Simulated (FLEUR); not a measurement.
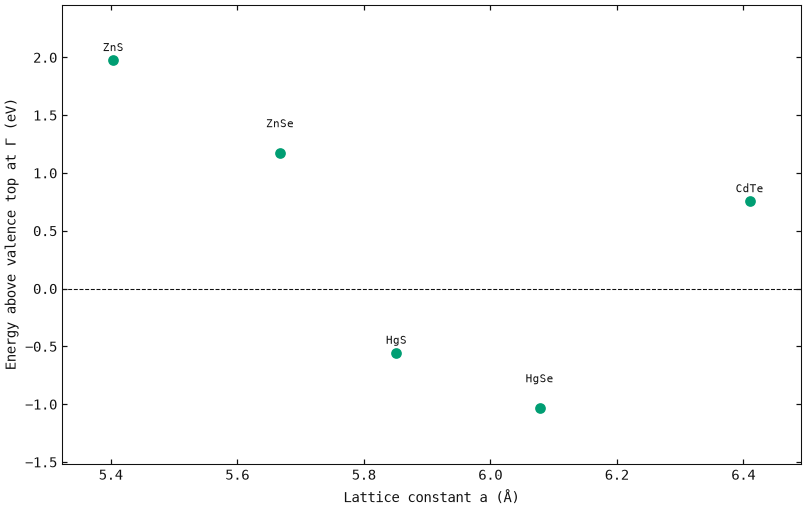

Lowest conduction level at Γ, counted from the valence-band top at Γ, for five zincblende crystals against the lattice constant, each in its database cell. A negative value at Γ means that the s-like level, then filled, lies under the p-like triplet: the bands are inverted and there is no gap. All by FLEUR with PBEsol, without spin-orbit coupling, no moments; potentials: all-electron.

> Does the value at Γ follow the lattice constant?

No: there is no clear trend (correlation −0.51). More than one element changes from compound to compound, so size isn't the only cause. The lowest value is −1.03 eV (HgSe) and the highest 1.98 eV (ZnS).

```
compound  a (Å)  k mesh  Γ (eV)
     ZnS  5.404   9×9×9    1.98
    ZnSe  5.668   8×8×8    1.17
     HgS  5.852   8×8×8   −0.56
    HgSe  6.078   8×8×8   −1.03
    CdTe  6.410   7×7×7    0.76
```

Spin-orbit coupling is left out, which matters for Hg, Te and Se. LDA, GGA and most meta-GGA functionals understate gaps. The usual form of HgS is cinnabar. Whether the bands of zincblende HgS are inverted is disputed; GW and measurements point to a positive gap. The cells are as the databases list them, so they lie at different pressures for this functional.

Run times: 5 timed runs behind this (PBEsol single point; inputs of 2 atoms) needed 98 s to 2.8 min of wall time each (median 2.2 min), on one thread of various Arm Neoverse and Intel Xeon processors. Launch command of the longest: `inpgen -f crystal.txt -profile fastHighL; fleur_MPI`. The hosts were shared, so the times are rough.
